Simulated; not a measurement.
**Energy of SnO along a shift of atoms along one path**

System: SnO (C2/m, 4 atoms in the cell).
Method: DFT PBE, scalar-relativistic, plane waves, PAW, no spin polarisation.

The 7 runs differ only in the geometry, by a shift of atoms along one path in a fixed cell. The shift s is measured from run 4: Sn1 moves along the Cartesian direction (−0.71, −0.71, 0.00), and Sn2, O3 and O4 with it in fixed proportion. The structure derives from an entry of the Crystallography Open Database.

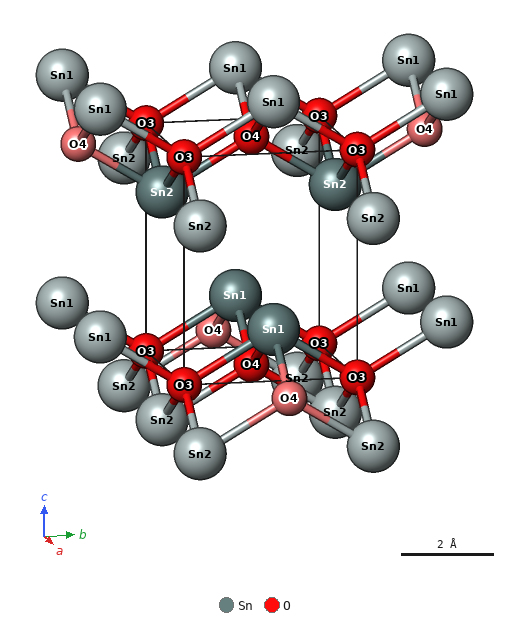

Figure 1. The structure of run 4 (ball-and-stick view of the cell of the calculation, seen slightly off an axis; neighbours outside the cell are drawn fainter; atoms are numbered from 1 in the order of the input). An atom can appear more than once, as a periodic image.

### Input of run 4
```yaml
crystal:
  lattice:
    - [3.8681707514, 0.0, 0.0]
    - [0.0, 3.8681707514, 0.0]
    - [0.0, 0.0, 5.0672768981]
  atoms:
    - { symbol: Sn, position: [0.0137101002, 0.5137101002, 0.2287361932] }
    - { symbol: Sn, position: [0.4862898998, -0.0137101002, 0.7712638068] }
    - { symbol: O, position: [-0.0014361009, 0.0014361009, 0.0] }
    - { symbol: O, position: [0.5014361009, 0.4985638991, 0.0] }
basis:
  ecutwfc: 420
kpoints:
  mp_grid: { grid: [10, 10, 8] }
hamiltonian:
  xc: pbe
scf:
  occupations: { method: gaussian, width: 0.05 }
output:
  forces: true
  stress: true
  eigenvalues: true
```

Command:
```bash
dft run input.yaml --threads 2 --pin off --max-ram 5120MiB --backend cpu --events-out ev --progress --plain --runs-dir out
```

Run 5 differs from it as follows:
```diff
-    - { symbol: Sn, position: [0.0137101002, 0.5137101002, 0.2287361932] }
-    - { symbol: Sn, position: [0.4862898998, -0.0137101002, 0.7712638068] }
-    - { symbol: O, position: [-0.0014361009, 0.0014361009, 0.0] }
-    - { symbol: O, position: [0.5014361009, 0.4985638991, 0.0] }
+    - { symbol: Sn, position: [0.0091400668, 0.5091400668, 0.2287361932] }
+    - { symbol: Sn, position: [0.4908599332, -0.0091400668, 0.7712638068] }
+    - { symbol: O, position: [-0.0009574006, 0.0009574006, 0.0] }
+    - { symbol: O, position: [0.5009574006, 0.4990425994, 0.0] }
```

### Results, with one run withheld

| run | shift s of Sn1 (Å) | free energy per atom, from the lowest run given (meV) | pressure (GPa) | gap on the mesh (eV) | force along the path (eV/Å) |
| --- | --- | --- | --- | --- | --- |
| 1 | −0.1000 | 36.32 | 1.29 | 0.54 | 1.716 |
| 2 | −0.0750 | 26.40 | 0.95 | 0.53 | 1.461 |
| 3 | −0.0500 | 18.05 | 0.67 | 0.52 | 1.211 |
| 4 | 0.0000 | 5.99 | 0.25 | 0.51 | 0.720 |
| 5 | 0.0250 | ? | ? | ? | ? |
| 6 | 0.0500 | 0.00 | 0.04 | 0.50 | 0.239 |
| 7 | 0.1750 | 11.25 | 0.43 | 0.51 | −0.964 |

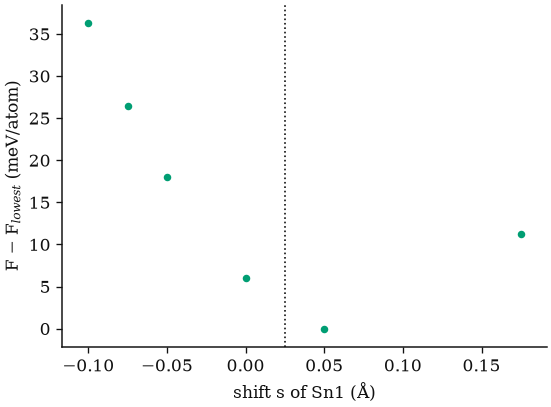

Figure 2. Free energy per atom of the runs given; the dotted line marks run 5.

Estimate the energy of run 5 from the others.

A cubic polynomial in the coordinate, fitted to the 6 runs given, misses them by at most 0.01 meV per atom. With x = s − 0.0000, it reads F = 5.9783 − 180.22 x + 1220.8 x² − 107.58 x³ (meV per atom). At run 5 it gives 2.23 meV per atom, and the run itself gives 2.24. The slope of the fit gives a force −dF/ds of 0.478 eV/Å along the path (summed over the atoms that move), and the printed forces give 0.479 eV/Å. The fit has its minimum at s = 0.0745 Å. The gap on the mesh lies between 0.50 eV (run 6) and 0.54 eV (run 1); run 5 has 0.50 eV. These are gaps of this functional on this mesh, which can miss the band edges; they aren't the measured gap.

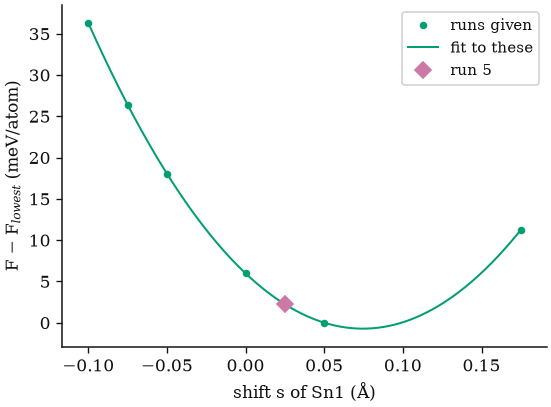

Figure 3. The fit and the withheld run.

### Output, shortened to warnings, some set-up lines, iterations and results (run 5)
```
Basis set: ecut = 420 eV, 1513 PW (Γ), exchange–correlation on 54×54×72 points (8 copies of the dense FFT grid, shifted against one another)
Symmetry: 4 space group operations
k-points: 227 of 800
Initial density: superposition of atomic densities (neutral atoms: chi_scale 0, normalization atom), corrected by the library's trained network
[...]
SCF iter   1: F=—  HF=-13183.393010 eV  |F-HF|=—  |Δ(HF+E_count)|=         —  Δρ=1.36e-3  dr2=1.09e-3  ethr=1.77e-3  ⟨swp⟩=6.1  Hψ=25227  notcnv=0
SCF iter   2: F=—  HF=-13183.392920 eV  |F-HF|=—  |Δ(HF+E_count)|=   8.99e-5  Δρ=8.48e-4  dr2=3.75e-4  ethr=2.72e-6  ⟨swp⟩=2.2  Hψ=11996  notcnv=0
SCF iter   3: F=—  HF=-13183.393375 eV  |F-HF|=—  |Δ(HF+E_count)|=   4.55e-4  Δρ=3.93e-4  dr2=9.69e-5  ethr=9.38e-7  ⟨swp⟩=2.0  Hψ=9988  notcnv=0
SCF iter   4: F=—  HF=-13183.393353 eV  |F-HF|=—  |Δ(HF+E_count)|=   2.23e-5  Δρ=1.16e-4  dr2=1.20e-5  ethr=2.42e-7  ⟨swp⟩=2.0  Hψ=7464  notcnv=0
SCF iter   5: F=—  HF=-13183.393352 eV  |F-HF|=—  |Δ(HF+E_count)|=   7.72e-7  Δρ=7.59e-5  dr2=3.57e-6  ethr=3.00e-8  ⟨swp⟩=2.0  Hψ=9988  notcnv=0
SCF iter   6: F=—  HF=-13183.393352 eV  |F-HF|=—  |Δ(HF+E_count)|=   6.04e-8  Δρ=2.81e-5  dr2=5.64e-7  ethr=8.93e-9  ⟨swp⟩=2.0  Hψ=7102  notcnv=0
SCF iter   7: F=-13183.393352 eV  HF=-13183.393352 eV  |F-HF|=7.76e-8  |Δ(HF+E_count)|=   1.20e-7  Δρ=1.09e-5  dr2=8.76e-8  ethr=2.50e-10  ⟨swp⟩=4.0  Hψ=23036  notcnv=0
SCF 1 converged in 7 iterations: F = -13183.393352 eV  dr2 = 8.76e-8
SCF converged after 7 iterations
Free energy (F): -13183.393352 eV
Harris-Foulkes:  -13183.393352 eV  (|F-HF|=7.76e-8)
Internal energy: -13183.393352 eV  (E = F + TS)
E sigma→0 (E₀):  -13183.393352 eV
Fermi energy:    8.990290 eV
--- Per-component energies (eV) ---
  E_band       = -223.056412
  E_kinetic    = 721.783288
  E_local      = -2897.935837  (includes V_loc(G=0)·N_el)
  E_nonlocal   = 31.782077
  E_hartree    = 1540.846702
  E_xc         = -912.439135
  E_vxc        = -379.805351  (∫ρ·V_xc dr)
  E_paw        = -8588.056513  (= ΣΔE_a)
  E_vpaw       = -780.584751  (= ΣTr[D̂ρ^β])
  E_aug_tail   = 0.004759  (compensation charges beyond the density's cutoff)
  E_ewald      = -3079.378693
  E_smearing   = -0.000000  (= −TS)
  E_closure    = -0.000000  (closes the sum)
  Σ components = -13183.393352   (vs F -13183.393352, Δ=0.00e0)
--- Forces (eV/Å), atoms counted from 1 ---
  atom   1  Sn    -0.16910807    -0.16910807     0.02253758
  atom   2  Sn     0.16910807     0.16910807    -0.02253758
  atom   3  O      0.00210904    -0.00210904    -0.00000000
  atom   4  O     -0.00210904     0.00210904     0.00000000
  max |Σ_I F_I| component: 2.60e-17 eV/Å
--- Stress (GPa, compression-positive) ---
        0.104269       0.029378      -0.714823
        0.029378       0.104269      -0.714823
       -0.714824      -0.714824       0.138652
  P = ⅓ Tr σ = 0.1157 GPa (1.157 kbar)
```

Timing: 7 timed runs behind this (PBE single point; inputs of 4 atoms) took 24 to 27 s of wall time each (median 27 s), on 2 threads of Intel Xeon at 2.5 GHz (Skylake/Cascade Lake). The hosts were shared, so the times are rough. The program was a development build.
